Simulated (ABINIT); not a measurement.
## Geometry relaxation, with input and output: Al2Cu (part 1 of 4)

System: Al2Cu (P4/mmm, 3 atoms in the cell).
Method: Kohn-Sham DFT of a periodic cell, r2SCAN, JTH PAW PBE v2.0, no spin polarisation (ABINIT 10.8.3).

The structure derives from a Materials Project entry.

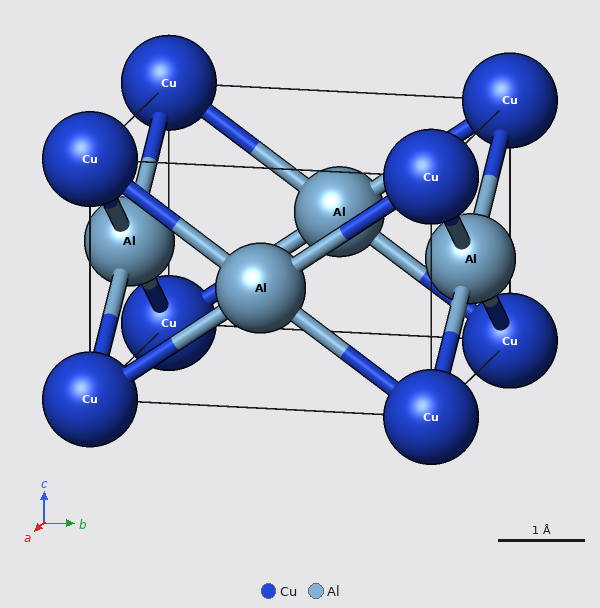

Fig. 1: The starting structure (ball-and-stick view of the cell of the calculation, seen slightly off an axis). An atom can appear more than once, as a periodic image. Near neighbours in the periodic cell (some may lie outside the picture): Cu has 8 Al at 2.51 Å; Al has 4 Cu at 2.51 Å.

The input:
```
# Pseudopotentials
pp_dirpath "./"
pseudos "Cu.GGA_PBE-JTH.xml, Al.GGA_PBE-JTH.xml"

# Structure
acell 4.105182 4.105182 2.891313 Angstrom
rprim
     1.0000000000     0.0000000000     0.0000000000
     0.0000000000     1.0000000000     0.0000000000
     0.0000000000     0.0000000000     1.0000000000
ntypat 2
znucl 29 13
natom 3
typat 1 2 2
xcart
     0.0000000000     0.0000000000     0.0000000000
     0.0000000000     3.8788348359     2.7318948553
     3.8788348359     0.0000000000     2.7318948553
chkprim 0
chksymtnons 0
tolsym 1.0e-6

# Plane-wave basis
ecut 31.0
pawecutdg 53.0

# k points
kptopt 1
ngkpt 4 4 5
nshiftk 1
shiftk 0.0 0.0 0.0

# Exchange and correlation
ixc -497498
usekden 1
pawxcdev 0

# Bands and occupations
nband 17
occopt 3
tsmear 0.05 eV

# SCF cycle
nstep 100
tolvrs 1.0e-7

# Output
iomode 3
prtwf 0
prtden 0
prteig 0
prtebands 0
enunit 1
prtvol 2

# Relaxation
ionmov 22
ntime 60
tolmxf 0.0002
optcell 2
dilatmx 1.08
ecutsm 0.5
```

Hardware: 4 threads of Intel Xeon @ 2.50GHz (Skylake/Cascade Lake), 64 GiB of memory available, shared host.

Launch command:
```bash
mpirun --bind-to none -np 4 abinit run.abi > log 2>&1
```

Output:
```
.Version 10.8.3 of ABINIT
 Symmetries : space group P4/m m m (#123); Bravais tP (primitive tetrag.)
================================================================================
 Values of the parameters that define the memory need of the present run
     intxc =       0    ionmov =      22      iscf =      17    lmnmax =      18
     lnmax =       6     mgfft =      45  mpssoang =       3    mqgrid =    3001
     natom =       3  nloc_mem =       2    nspden =       1   nspinor =       1
    nsppol =       1      nsym =      16    n1xccc =       1    ntypat =       2
    occopt =       3   xclevel =       2
       mpw =        3431          nfft =       60750          nkpt =          18
Pmy_natom=         1
 PAW method is used; the additional fine FFT grid is defined by:
   mgfftf=        60    nfftf =    144000
================================================================================
================================================================================

--------------------------------------------------------------------------------
------------- Echo of variables that govern the present computation ------------
--------------------------------------------------------------------------------
 -outvars: echo values of preprocessed input variables --------
            acell      7.7576696770E+00  7.7576696770E+00  5.4637897143E+00 Bohr
              amu      6.35460000E+01  2.69815390E+01
          chkprim           0
      chksymtnons           0
          dilatmx      1.08000000E+00
             ecut      3.10000000E+01 Hartree
           ecutsm      5.00000000E-01 Hartree
           enunit           1
           ionmov          22
              ixc     -497498
         kptrlatt        4    0    0      0    4    0      0    0    5
          kptrlen      2.73189486E+01
            natom           3
            nband          17
            ngfft          45      45      30
          ngfftdg          60      60      40
             nkpt          18
            nstep         100
             nsym          16
            ntime          60
           ntypat           2
           occopt           3
          optcell           2
        pawecutdg      5.30000000E+01 Hartree
         pawxcdev           0
           prtden           0
        prtebands           0
           prteig           0
          prtkden           1
           prtvol           2
            prtwf           0
          spgroup         123
           tolmxf      2.00000000E-04
           tolsym      1.00000000E-06
           tolvrs      1.00000000E-07
           tsmear      1.83746611E-03 Hartree
            typat      1  2  2
          usekden           1
           useylm           1
           xangst      0.0000000000E+00  0.0000000000E+00  0.0000000000E+00
                       0.0000000000E+00  2.0525910000E+00  1.4456565000E+00
                       2.0525910000E+00  0.0000000000E+00  1.4456565000E+00
            xcart      0.0000000000E+00  0.0000000000E+00  0.0000000000E+00
                       0.0000000000E+00  3.8788348385E+00  2.7318948571E+00
                       3.8788348385E+00  0.0000000000E+00  2.7318948571E+00
             xred      0.0000000000E+00  0.0000000000E+00  0.0000000000E+00
                       0.0000000000E+00  5.0000000000E-01  5.0000000000E-01
                       5.0000000000E-01  0.0000000000E+00  5.0000000000E-01
            znucl       29.00000   13.00000

================================================================================

 chkinp: Checking input parameters for consistency.

================================================================================
== DATASET  1 ==================================================================

--- !DatasetInfo
iteration_state: {dtset: 1, }
dimensions: {natom: 3, nkpt: 18, mband: 17, nsppol: 1, nspinor: 1, nspden: 1, mpw: 3431, }
cutoff_energies: {ecut:  31.0, pawecutdg:  53.0, }
electrons: {nelect:   2.50000000E+01, charge:   0.00000000E+00, occopt:   3.00000000E+00, tsmear:   1.83746611E-03, }
meta: {optdriver: 0, ionmov: 22, optcell: 2, iscf: 17, paral_kgb: 0, }
...

 Real(R)+Recip(G) space primitive vectors, cartesian coordinates (Bohr,Bohr^-1):
 R(1)=  7.7576697  0.0000000  0.0000000  G(1)=  0.1289047  0.0000000  0.0000000
 R(2)=  0.0000000  7.7576697  0.0000000  G(2)=  0.0000000  0.1289047  0.0000000
 R(3)=  0.0000000  0.0000000  5.4637897  G(3)=  0.0000000  0.0000000  0.1830231
 Unit cell volume ucvol=  3.2881873E+02 bohr^3
 Angles (23,13,12)=  9.00000000E+01  9.00000000E+01  9.00000000E+01 degrees

 Coarse grid specifications (used for wave-functions):

 getcut: wavevector=  0.0000  0.0000  0.0000  ngfft=  45  45  30
         ecut(hartree)=     36.158   => boxcut(ratio)=   2.02842

 Fine grid specifications (used for densities):

 getcut: wavevector=  0.0000  0.0000  0.0000  ngfft=  60  60  40
         ecut(hartree)=     61.819   => boxcut(ratio)=   2.06842

--- Pseudopotential description ------------------------------------------------
- pspini: atom type   1  psp file is ./Cu.GGA_PBE-JTH.xml
 Pseudopotential format is: paw10
 basis_size (lnmax)=  6 (lmn_size= 18), orbitals=   0   0   1   1   2   2
 Spheres core radius: rc_sph= 2.00090475
 Shapefunction is SIN type: shapef(r)=[sin(pi*r/rshp)/(pi*r/rshp)]**2
 Radius for shape functions =  1.80603571
 Compensation charge density is not taken into account in XC energy/potential

- pspini: atom type   2  psp file is ./Al.GGA_PBE-JTH.xml
 Pseudopotential format is: paw10
 basis_size (lnmax)=  4 (lmn_size=  8), orbitals=   0   0   1   1
 Spheres core radius: rc_sph= 1.90363307
 Shapefunction is SIN type: shapef(r)=[sin(pi*r/rshp)/(pi*r/rshp)]**2
 Radius for shape functions =  1.60786206
 Compensation charge density is not taken into account in XC energy/potential

   7.47683181E+02                                ecore*ucvol(ha*bohr**3)
--------------------------------------------------------------------------------

================================================================================

=== [ionmov=22] Limited-memory Broyden-Fletcher-Goldfarb-Shanno method
================================================================================

--- Iteration: ( 1/60) Internal Cycle: (1/1)
--------------------------------------------------------------------------------

---SELF-CONSISTENT-FIELD CONVERGENCE--------------------------------------------

--- !BeginCycle
iteration_state: {dtset: 1, itime: 1, icycle: 1, }
solver: {iscf: 17, nstep: 100, nline: 4, wfoptalg: 10, }
tolerances: {tolvrs: 1.00E-07, }
...

     iter   Etot(hartree)      deltaE(h)  residm     nres2
 ETOT  1  -190.17881002651    -1.902E+02 3.845E+01 1.222E+01
 ETOT  2  -193.89090775568    -3.712E+00 1.324E-01 3.790E+01
 ETOT  3  -193.87613684485     1.477E-02 5.741E-02 7.665E+00
 ETOT  4  -193.86690264563     9.234E-03 2.734E-02 3.453E+00
 ETOT  5  -193.85897070815     7.932E-03 8.052E-03 5.584E-02
 ETOT  6  -193.85919534441    -2.246E-04 4.282E-03 4.844E-03
 ETOT  7  -193.85921775158    -2.241E-05 1.018E-02 2.765E-03
 ETOT  8  -193.85921208876     5.663E-06 1.614E-03 6.249E-04
 ETOT  9  -193.85921136354     7.252E-07 9.482E-04 1.620E-05
 ETOT 10  -193.85921144169    -7.815E-08 6.950E-04 2.867E-06
 ETOT 11  -193.85921143985     1.830E-09 2.047E-04 1.151E-07
 ETOT 12  -193.85921144080    -9.402E-10 2.622E-04 1.043E-07
 ETOT 13  -193.85921144076     3.826E-11 7.384E-05 5.032E-08

 At SCF step   13       nres2   =  5.03E-08 < tolvrs=  1.00E-07 =>converged.

Result for kinetic energy density :

--------------------------------------------------------------------------------
 Total kinetic energy density [Ha/Bohr^3]
)     Maximum=    1.2492E+00  at reduced coord.    0.0000    0.0000    0.0000
)     Minimum=    2.2647E-03  at reduced coord.    0.5000    0.5000    0.0000
   Integrated=    1.2558E+01
--------------------------------------------------------------------------------

 Cartesian components of stress tensor (hartree/bohr^3)
  sigma(1 1)=  3.77948106E-05  sigma(3 2)=  0.00000000E+00
  sigma(2 2)=  3.77948106E-05  sigma(3 1)=  0.00000000E+00
  sigma(3 3)=  1.22961664E-04  sigma(2 1)=  0.00000000E+00

--- !ResultsGS
iteration_state: {dtset: 1, itime: 1, icycle: 1, }
comment   : Summary of ground state results
lattice_vectors:
- [  7.7576697,   0.0000000,   0.0000000, ]
- [  0.0000000,   7.7576697,   0.0000000, ]
- [  0.0000000,   0.0000000,   5.4637897, ]
lattice_lengths: [   7.75767,    7.75767,    5.46379, ]
lattice_angles: [ 90.000,  90.000,  90.000, ] # degrees, (23, 13, 12)
lattice_volume:   3.2881873E+02
convergence: {deltae:  3.826E-11, res2:  5.032E-08, residm:  7.384E-05, diffor: null, }
etotal    :  -1.93859211E+02
entropy   :   0.00000000E+00
fermie    :   2.81011212E-01
cartesian_stress_tensor: # hartree/bohr^3
- [  3.77948106E-05,   0.00000000E+00,   0.00000000E+00, ]
- [  0.00000000E+00,   3.77948106E-05,   0.00000000E+00, ]
- [  0.00000000E+00,   0.00000000E+00,   1.22961664E-04, ]
pressure_GPa:  -1.9472E+00
xred      :
- [  0.0000E+00,   0.0000E+00,   0.0000E+00, Cu]
- [  0.0000E+00,   5.0000E-01,   5.0000E-01, Al]
- [  5.0000E-01,   0.0000E+00,   5.0000E-01, Al]
cartesian_forces: # hartree/bohr
- [ -0.00000000E+00,  -0.00000000E+00,  -0.00000000E+00, ]
- [ -0.00000000E+00,  -0.00000000E+00,  -0.00000000E+00, ]
- [ -0.00000000E+00,  -0.00000000E+00,  -0.00000000E+00, ]
force_length_stats: {min:   0.00000000E+00, max:   0.00000000E+00, mean:   0.00000000E+00, }
...

 Integrated electronic density in atomic spheres:
 ------------------------------------------------
 Atom  Sphere_radius  Integrated_density
    1        2.00090         17.43652288
    2        1.90363          0.71721835
    3        1.90363          0.71721835

---OUTPUT-----------------------------------------------------------------------

 Cartesian coordinates (xcart) [bohr]
  0.00000000000000E+00  0.00000000000000E+00  0.00000000000000E+00
  0.00000000000000E+00  3.87883483850318E+00  2.73189485713840E+00
  3.87883483850318E+00  0.00000000000000E+00  2.73189485713840E+00
 Reduced coordinates (xred)
  0.00000000000000E+00  0.00000000000000E+00  0.00000000000000E+00
  0.00000000000000E+00  5.00000000000000E-01  5.00000000000000E-01
  5.00000000000000E-01  0.00000000000000E+00  5.00000000000000E-01
 Cartesian forces (fcart) [Ha/bohr]; max,rms= 0.00000E+00 0.00000E+00 (free atoms)
 -0.00000000000000E+00 -0.00000000000000E+00 -0.00000000000000E+00
 -0.00000000000000E+00 -0.00000000000000E+00 -0.00000000000000E+00
 -0.00000000000000E+00 -0.00000000000000E+00 -0.00000000000000E+00
 Gradient of E wrt nuclear positions in reduced coordinates (gred)
  0.00000000000000E+00  0.00000000000000E+00  0.00000000000000E+00
  0.00000000000000E+00  0.00000000000000E+00  0.00000000000000E+00
  0.00000000000000E+00  0.00000000000000E+00  0.00000000000000E+00
 Scale of Primitive Cell (acell) [bohr]
  7.75766967700636E+00  7.75766967700636E+00  5.46378971427681E+00
 Real space primitive translations (rprimd) [bohr]
  7.75766967700636E+00  0.00000000000000E+00  0.00000000000000E+00
  0.00000000000000E+00  7.75766967700636E+00  0.00000000000000E+00
  0.00000000000000E+00  0.00000000000000E+00  5.46378971427681E+00
 Unitary Cell Volume (ucvol) [Bohr^3]=  3.28818726401676E+02
 Angles (23,13,12)= [degrees]
  9.00000000000000E+01  9.00000000000000E+01  9.00000000000000E+01
 Lengths [Bohr]
  7.75766967700636E+00  7.75766967700636E+00  5.46378971427681E+00
 Stress tensor in cartesian coordinates (strten) [Ha/bohr^3]
  3.77948106013871E-05  0.00000000000000E+00  0.00000000000000E+00
  0.00000000000000E+00  3.77948106013871E-05  0.00000000000000E+00
  0.00000000000000E+00  0.00000000000000E+00  1.22961664422841E-04
 Total energy (etotal) [Ha]= -1.93859211440757E+02

--- Iteration: ( 2/60) Internal Cycle: (1/1)
--------------------------------------------------------------------------------

---SELF-CONSISTENT-FIELD CONVERGENCE--------------------------------------------

--- !BeginCycle
iteration_state: {dtset: 1, itime: 2, icycle: 1, }
solver: {iscf: 17, nstep: 100, nline: 4, wfoptalg: 10, }
tolerances: {tolvrs: 1.00E-07, }
...

     iter   Etot(hartree)      deltaE(h)  residm     nres2
 ETOT  1  -193.86487679462    -1.939E+02 2.635E+02 2.849E+00
 ETOT  2  -193.87908989917    -1.421E-02 2.328E-01 1.538E+01
 ETOT  3  -193.85828193415     2.081E-02 3.371E-02 1.523E-02
 ETOT  4  -193.85945165611    -1.170E-03 3.650E-03 2.569E-02
 ETOT  5  -193.85937538181     7.627E-05 2.591E-04 6.654E-03
 ETOT  6  -193.85936820061     7.181E-06 1.079E-02 7.777E-04
 ETOT  7  -193.85936877969    -5.791E-07 5.057E-04 2.277E-04
 ETOT  8  -193.85936903239    -2.527E-07 1.074E-02 3.120E-05
 ETOT  9  -193.85936900239     2.999E-08 3.546E-04 2.144E-07
 ETOT 10  -193.85936900651    -4.115E-09 6.321E-03 3.434E-07
 ETOT 11  -193.85936900611     4.000E-10 2.746E-04 3.310E-08

 At SCF step   11       nres2   =  3.31E-08 < tolvrs=  1.00E-07 =>converged.

Result for kinetic energy density :

--------------------------------------------------------------------------------
 Total kinetic energy density [Ha/Bohr^3]
)     Maximum=    1.2492E+00  at reduced coord.    0.0000    0.0000    0.0000
)     Minimum=    2.2974E-03  at reduced coord.    0.5000    0.5000    0.0000
   Integrated=    1.2567E+01
--------------------------------------------------------------------------------

 Cartesian components of stress tensor (hartree/bohr^3)
  sigma(1 1)=  2.23384273E-05  sigma(3 2)=  0.00000000E+00
  sigma(2 2)=  2.23384273E-05  sigma(3 1)=  0.00000000E+00
  sigma(3 3)=  9.78649366E-05  sigma(2 1)=  0.00000000E+00

--- !ResultsGS
iteration_state: {dtset: 1, itime: 2, icycle: 1, }
comment   : Summary of ground state results
lattice_vectors:
- [  7.7488737,   0.0000000,   0.0000000, ]
- [  0.0000000,   7.7488737,   0.0000000, ]
- [  0.0000000,   0.0000000,   5.4436346, ]
lattice_lengths: [   7.74887,    7.74887,    5.44363, ]
lattice_angles: [ 90.000,  90.000,  90.000, ] # degrees, (23, 13, 12)
lattice_volume:   3.2686328E+02
convergence: {deltae:  4.000E-10, res2:  3.310E-08, residm:  2.746E-04, diffor: null, }
etotal    :  -1.93859369E+02
entropy   :   0.00000000E+00
fermie    :   2.83692386E-01
cartesian_stress_tensor: # hartree/bohr^3
- [  2.23384273E-05,   0.00000000E+00,   0.00000000E+00, ]
- [  0.00000000E+00,   2.23384273E-05,   0.00000000E+00, ]
- [  0.00000000E+00,   0.00000000E+00,   9.78649366E-05, ]
pressure_GPa:  -1.3979E+00
xred      :
- [  0.0000E+00,   0.0000E+00,   0.0000E+00, Cu]
- [  0.0000E+00,   5.0000E-01,   5.0000E-01, Al]
- [  5.0000E-01,   0.0000E+00,   5.0000E-01, Al]
cartesian_forces: # hartree/bohr
- [ -0.00000000E+00,  -0.00000000E+00,  -0.00000000E+00, ]
- [ -0.00000000E+00,  -0.00000000E+00,  -0.00000000E+00, ]
- [ -0.00000000E+00,  -0.00000000E+00,  -0.00000000E+00, ]
force_length_stats: {min:   0.00000000E+00, max:   0.00000000E+00, mean:   0.00000000E+00, }
...

 Integrated electronic density in atomic spheres:
 ------------------------------------------------
 Atom  Sphere_radius  Integrated_density
    1        2.00090         17.44339210
    2        1.90363          0.71915524
    3        1.90363          0.71915524

---OUTPUT-----------------------------------------------------------------------
```

Run time: the r2SCAN cell relaxation behind this (3 atoms in its input) needed 4.1 min of wall time on 4 MPI ranks of Intel Xeon Platinum 8259CL (Skylake/Cascade Lake). The machine was shared with other jobs.
